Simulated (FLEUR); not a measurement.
**A series of single points on Cu2Se**

System: Cu2Se (Fm-3m, 3 atoms in the cell).
Method: Kohn-Sham DFT of a periodic cell, PBE, all-electron, no spin polarisation (FLEUR MaX-R8.1 (later development tree)).

The 7 runs differ only in the geometry, by an even scaling of the cell at fixed fractional positions. The structure derives from a Materials Project entry.

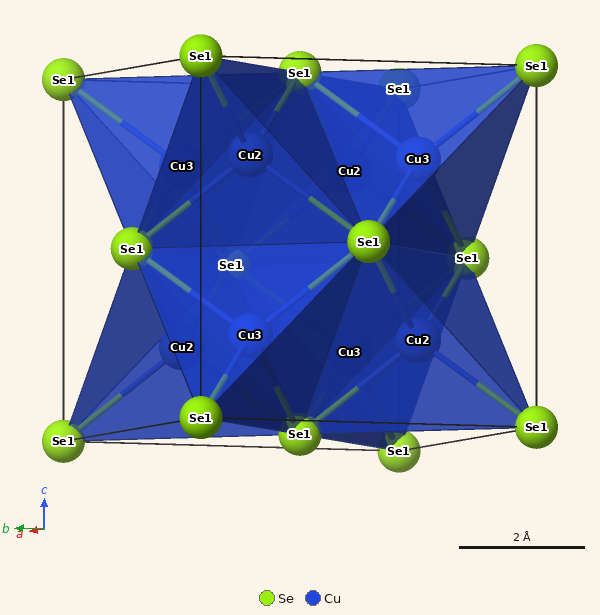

Figure 1. The structure of run 4 (polyhedral view of the cell 4 times as large as that of the calculation, set on its symmetry axes, seen at an oblique angle; polyhedra are completed across the faces of the cell; atoms are numbered from 1 in the order of the input).

### Input of run 4
```
<?xml version="1.0" encoding="UTF-8" standalone="no"?>
<fleurInput fleurInputVersion="0.39">
   <comment>
      Cu2Se                                                                                               
   </comment>
   <calculationSetup>
      <cutoffs Kmax="4.04" Gmax="12.5" GmaxXC="12.5" numbands="0"/>
      <scfLoop itmax="60" minDistance="0.00001" maxIterBroyd="15" imix="Anderson" alpha="0.05" precondParam="0.0" spinf="2.0" sdNocoIR="T"/>
      <coreElectrons ctail="T" frcor="F" kcrel="0" coretail_lmax="0"/>
      <xcFunctional name="pbe" relativisticCorrections="F"/>
      <magnetism jspins="1"/>
      <soc l_soc="F" theta="0.0" phi="0.0" spav="F"/>
      <expertModes spex="0" secvar="F"/>
      <geometryOptimization l_f="T" forcealpha="1.0" forcemix="BFGS" epsdisp="0.0005" epsforce="0.0002"/>
      <ldaU l_linMix="F" mixParam="0.05" spinf="1.0"/>
   </calculationSetup>
   <cell>
      <bzIntegration valenceElectrons="54.0" mode="hist" fermiSmearingEnergy="0.00183747">
         <kPointListSelection listName="default-1"/>
         <!-- k-points included here -->
         <xi:include xmlns:xi="http://www.w3.org/2001/XInclude" href="kpts.xml"> </xi:include>
      </bzIntegration>
      <!-- symmetry operations included here -->
      <xi:include xmlns:xi="http://www.w3.org/2001/XInclude" href="sym.xml"> </xi:include>
      <bulkLattice scale="1.0">
         <bravaisMatrix>
            <row-1>    0.0000000000000000     5.4821124949997211     5.4821124949997211</row-1>
            <row-2>    5.4821124949997211     0.0000000000000000     5.4821124949997211</row-2>
            <row-3>    5.4821124949997211     5.4821124949997211     0.0000000000000000</row-3>
         </bravaisMatrix>
      </bulkLattice>
   </cell>
   <atomSpecies>
      <species name="Selenium (Se)" element="Se" atomicNumber="34">
         <mtSphere radius="2.13" gridPoints="727" logIncrement="0.017"/>
         <atomicCutoffs lmax="9" lnonsphr="7"/>
         <electronConfig flipSpins="F">
            <coreConfig>(1s1/2) (2s1/2) (2p1/2) (2p3/2) (3s1/2) (3p1/2) (3p3/2)</coreConfig>
            <valenceConfig>(3d3/2) (3d5/2) (4s1/2) (4p1/2) (4p3/2)</valenceConfig>
            <stateOccupation state="(4p1/2)" spinUp="0.666667" spinDown="0.666667"/>
            <stateOccupation state="(4p3/2)" spinUp="1.333333" spinDown="1.333333"/>
         </electronConfig>
         <energyParameters s="4" p="4" d="4" f="4"/>
         <lo type="SCLO" l="2" n="3" eDeriv="0"/>
         <lo type="SCLO" l="0" n="4" eDeriv="2"/>
         <lo type="SCLO" l="1" n="4" eDeriv="2"/>
         <lo type="SCLO" l="3" n="4" eDeriv="2"/>
      </species>
      <species name="Copper (Cu)" element="Cu" atomicNumber="29">
         <mtSphere radius="2.13" gridPoints="727" logIncrement="0.017"/>
         <atomicCutoffs lmax="9" lnonsphr="7"/>
         <electronConfig flipSpins="F">
            <coreConfig>(1s1/2) (2s1/2) (2p1/2) (2p3/2)</coreConfig>
            <valenceConfig>(3s1/2) (3p1/2) (3p3/2) (4s1/2) (3d3/2) (3d5/2)</valenceConfig>
            <stateOccupation state="(4s1/2)" spinUp="0.500000" spinDown="0.500000"/>
         </electronConfig>
         <energyParameters s="4" p="4" d="3" f="4"/>
         <lo type="SCLO" l="0" n="3" eDeriv="0"/>
         <lo type="SCLO" l="1" n="3" eDeriv="0"/>
         <lo type="SCLO" l="1" n="3" eDeriv="1"/>
         <lo type="SCLO" l="2" n="3" eDeriv="2"/>
         <lo type="SCLO" l="3" n="4" eDeriv="2"/>
      </species>
   </atomSpecies>
   <atomGroups>
      <atomGroup species="Selenium (Se)">
         <relPos label="                   1">.0000000000 .0000000000 .0000000000</relPos>
         <force calculate="T" relaxXYZ="TTT"/>
      </atomGroup>
      <atomGroup species="Copper (Cu)">
         <relPos label="                   2">1.000/4.000 1.000/4.000 1.000/4.000</relPos>
         <relPos label="                   3">-1.000/4.000 -1.000/4.000 -1.000/4.000</relPos>
         <force calculate="T" relaxXYZ="TTT"/>
      </atomGroup>
   </atomGroups>
   <output dos="F" band="F" slice="F">
      <checks vchk="F" cdinf="F"/>
      <bandDOS minEnergy="-.5*Htr" maxEnergy="0.5*Htr" sigma="0.015" storeEVData="T"/>
      <vacuumDOS vacdos="F" integ="F" star="F" nstars="0" locx1="0.0" locy1="0.0" locx2="0.0" locy2="0.0" nstm="0" tworkf="0.0"/>
      <unfoldingBand unfoldBand="F" supercellX="1" supercellY="1" supercellZ="1"/>
      <plotting iplot="0" polar="F">
         <plot TwoD="T" vec1="  1.0  0.0  0.0" vec2="  0.0  1.0  0.0" vec3="  0.0  0.0  1.0" zero="  0.0  0.0  0.0" file="plot"/>
      </plotting>
      <chargeDensitySlicing numkpt="0" minEigenval="0.0" maxEigenval="0.0" nnne="0" pallst="F"/>
      <specialOutput eonly="F"/>
      <moessbauerParams electricFieldGradient="T" isomerShift="T" coreHyperfine="T" valenceHyperfine="T"/>
      <magneticCircularDichroism mcd="F" energyLo="-10.0" energyUp="0.0"/>
   </output>
  <!-- We include the file relax.xml here to enable relaxations (see documentation) -->
  <xi:include xmlns:xi="http://www.w3.org/2001/XInclude" href="relax.xml"> <xi:fallback/> </xi:include>
</fleurInput>
```

Command:
```bash
inpgen -f crystal.txt -profile fastHighL; fleur_MPI
```

Run 3 has the same physical settings and fractional positions; its lattice vectors (Å) are:
```
   0.000000    2.881539    2.881539
   2.881539    0.000000    2.881539
   2.881539    2.881539    0.000000
```

### Results, with one run withheld

```csv
run,volume per atom (Å³),"free energy per atom, from the lowest run given (meV)"
1,15.300,26.66
2,15.625,14.17
3,15.951,?
4,16.276,0.63
5,16.602,0.00
6,16.927,2.75
7,17.253,7.34
```

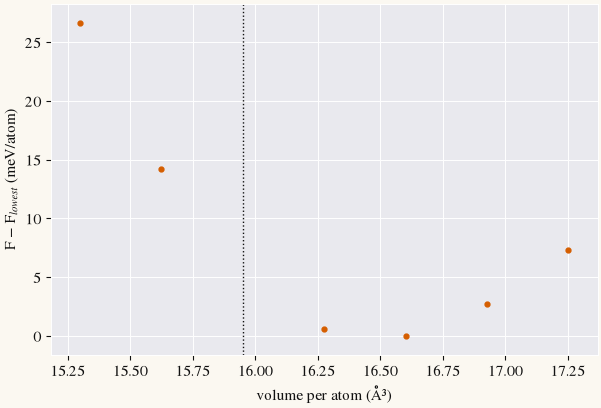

Figure 2. Free energy per atom of the runs given; the dotted line marks run 3.

What should run 3 give?

A cubic polynomial in V^(−2/3) (the Birch–Murnaghan form), fitted to the 6 runs given, misses them by at most 0.40 meV per atom. With x = V^(−2/3) − 0.15551 Å⁻², it reads F = 0.72651 + 1104.1 x + 4.0308e+05 x² + 8.1861e+05 x³ (meV per atom). At run 3 it gives 5.42 meV per atom, and the run itself gives 5.35. The fit has its minimum at 16.525 Å³ per atom, where V d²F/dV² gives 81.8 GPa: the bulk modulus at this level, since symmetry fixes the shape and the positions.

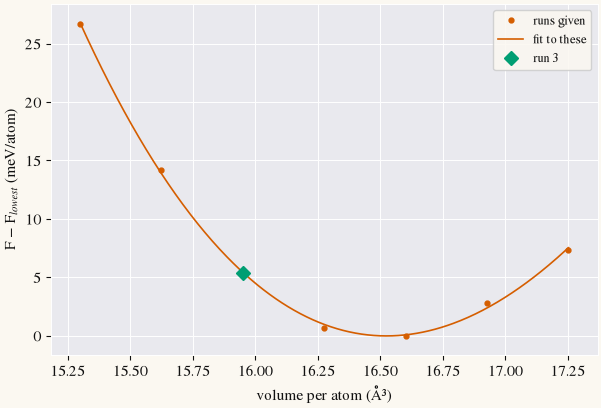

Figure 3. The fit and the withheld run.

### Output (run 3)
```
Welcome to FLEUR        (www.flapw.de)
      MaX-Release 8.1          (www.max-centre.eu)

 ========== k-point set info ==========
 Selected k-point list: default-1
 k-point list type: mesh
 8 x 8 x 8
 Number of k points: 29

 ------------Calculation Setup---------------------------
 Number of MPI-tasks      :            1
 Number of PE/node        :            1
 Number of OMP-threads    :            1
 Most efficient MPI parallelization for:
           1          29
 Additional eigenvalue parallelization possible
 Number of basis functions:          475
 Approximate size of matrices (H+S) per k-point:         0.003 GB
 --------------------------------------------------------

 Iteration:     1   Distance:      19.46754964 me/bohr^3

 Iteration:     2   Distance:      12.84636691 me/bohr^3

 Iteration:     3   Distance:       4.43708749 me/bohr^3

 Iteration:     4   Distance:      10.24531794 me/bohr^3

 Iteration:     5   Distance:       3.77336040 me/bohr^3

 Iteration:     6   Distance:       2.48911649 me/bohr^3

 Iteration:     7   Distance:       0.93651955 me/bohr^3

 Iteration:     8   Distance:       0.67391057 me/bohr^3

 Iteration:     9   Distance:       0.25363844 me/bohr^3

 Iteration:    10   Distance:       0.03802808 me/bohr^3

 Iteration:    11   Distance:       0.03814860 me/bohr^3

 Iteration:    12   Distance:       0.00180771 me/bohr^3

 Iteration:    13   Distance:       0.00166292 me/bohr^3

 Iteration:    14   Distance:       0.00026457 me/bohr^3

 Iteration:    15   Distance:       0.00001582 me/bohr^3

 Iteration:    16   Distance:       0.00001478 me/bohr^3

 Iteration:    17   Distance:       0.00000825 me/bohr^3

 ********************************************************************
 Run finished successfully
 Stop message:
   all done
 ********************************************************************
```

Wall times with 3 atoms in the input: PBE equation of state (6 runs), 59 to 77 s each; PBE single point, 2 min. They ran on one thread of Arm Neoverse N1. Each time covers all that its run computed. The hosts were shared with other jobs, which can slow a run.
